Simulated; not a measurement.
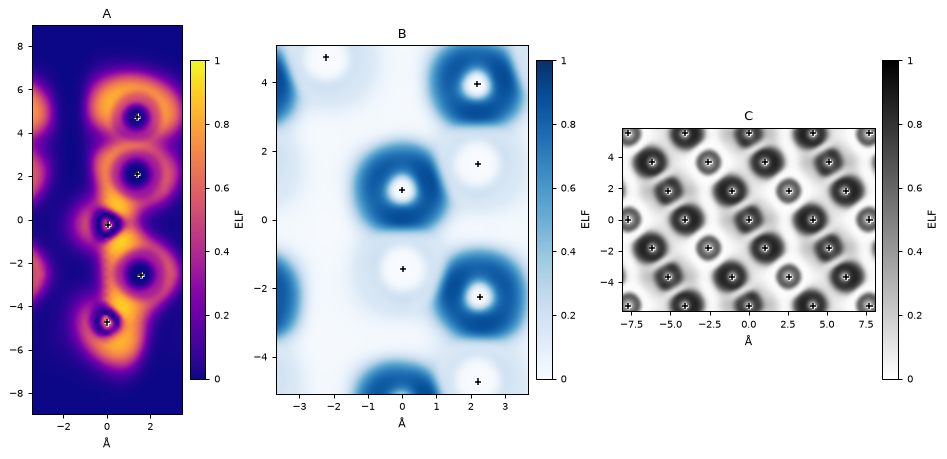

The ELF of 3 systems, each on a plane through atoms (crosses mark nuclei in the plane).

Method: DFT PBE, scalar-relativistic, plane waves, PAW.

System 1: Al4GeSb4 (slab), the (100) plane of the calculation cell, a cut from vacuum to vacuum. Not relaxed (largest force 1.1 eV/Å); spin-polarised.

System 2: NaMoO2, the (110) plane of the conventional cell. Space group R-3m; a cell that goes back to a database of computed crystals (as listed there, or changed since), not necessarily the ambient phase; not relaxed (largest force 1.2 eV/Å); spin-polarised.

```cif
data_structure
_symmetry_space_group_name_H-M 'P 1'
_symmetry_Int_Tables_number 1
_cell_length_a 3.1898
_cell_length_b 3.1898
_cell_length_c 15.4463
_cell_angle_alpha 90.000
_cell_angle_beta 90.000
_cell_angle_gamma 120.000
_cell_volume 136.11
loop_
_atom_site_label
_atom_site_type_symbol
_atom_site_fract_x
_atom_site_fract_y
_atom_site_fract_z
_atom_site_occupancy
Na1 Na 0.33333 0.66667 0.16667 1
Na2 Na 0.00000 0.00000 0.50000 1
Na3 Na 0.66667 0.33333 0.83333 1
Mo1 Mo 0.00000 0.00000 0.00000 1
Mo2 Mo 0.66667 0.33333 0.33333 1
Mo3 Mo 0.33333 0.66667 0.66667 1
O1 O 0.00000 0.00000 0.26510 1
O2 O 0.66667 0.33333 0.59844 1
O3 O 0.33333 0.66667 0.93177 1
O4 O 0.66667 0.33333 0.06823 1
O5 O 0.33333 0.66667 0.40156 1
O6 O 0.00000 0.00000 0.73490 1
```

System 3: Zn10S9 (cell with a defect), the (010) plane of the calculation cell. 

```yaml
crystal:
  lattice:
    - [0.00000, -6.66182, 0.00000]
    - [5.76931, -3.33091, 0.00000]
    - [0.00000, -2.22061, 9.44929]
  atoms:
    - { symbol: Zn, position: [0.66841, 0.66769, 0.99274] }
    - { symbol: Zn, position: [0.33656, 0.33138, 0.99276] }
    - { symbol: Zn, position: [0.00554, 0.99955, 0.99166] }
    - { symbol: Zn, position: [0.44598, 0.66150, 0.66430] }
    - { symbol: Zn, position: [0.10793, 0.33763, 0.66430] }
    - { symbol: Zn, position: [0.77937, 0.99956, 0.66494] }
    - { symbol: Zn, position: [0.21870, 0.67546, 0.33922] }
    - { symbol: Zn, position: [0.89459, 0.32367, 0.33923] }
    - { symbol: Zn, position: [0.54297, 0.99956, 0.34444] }
    - { symbol: S, position: [0.59773, 0.65096, 0.25331] }
    - { symbol: S, position: [0.24912, 0.34816, 0.25332] }
    - { symbol: S, position: [0.89675, 0.99956, 0.25298] }
    - { symbol: S, position: [0.13766, 0.66879, 0.58426] }
    - { symbol: S, position: [0.80688, 0.33034, 0.58427] }
    - { symbol: S, position: [0.46699, 0.99956, 0.59051] }
    - { symbol: S, position: [0.36494, 0.65560, 0.91000] }
    - { symbol: S, position: [0.02101, 0.34348, 0.90999] }
    - { symbol: S, position: [0.70618, 0.99954, 0.91073] }
    - { symbol: Zn, position: [0.28852, 0.99954, 0.13211] }
```

Q: Match each panel to its system.

A: Panel A is system 1, Al4GeSb4: the plane holds Al, Sb and Ge. Ge–Sb (2.64 Å): the ELF is about 0.65 at the midpoint. Panel B is system 3, Zn10S9: the plane holds Zn and S. Zn–S (2.32 Å): the ELF peaks at about 0.90 in the valence shell of S, 0.9 Å from its nucleus, and is about 0.55 at the midpoint. Panel C is system 2, NaMoO2: the plane holds Na, Mo and O. Mo–O (2.12 Å): the ELF peaks at about 0.80 in the valence shell of O, 0.6 Å from its nucleus, and is about 0.15 at the midpoint; no shared electron pair shows on this line.

Wall time of the runs: PBE single point (4 atoms), 39 s on one thread; PBE relaxation (2 runs, 9 to 19 atoms), 29 s to 1.9 min each on 4 threads. They ran on Arm Neoverse V2. Launch command of the longest: `dft run input.yaml --threads 4 --pin off --max-ram 10240MiB --backend cpu --events-out ev --progress --plain --runs-dir out`. The times give a sense of scale, and aren't a controlled comparison. The hosts were shared, so the times are rough. The program was a development build.
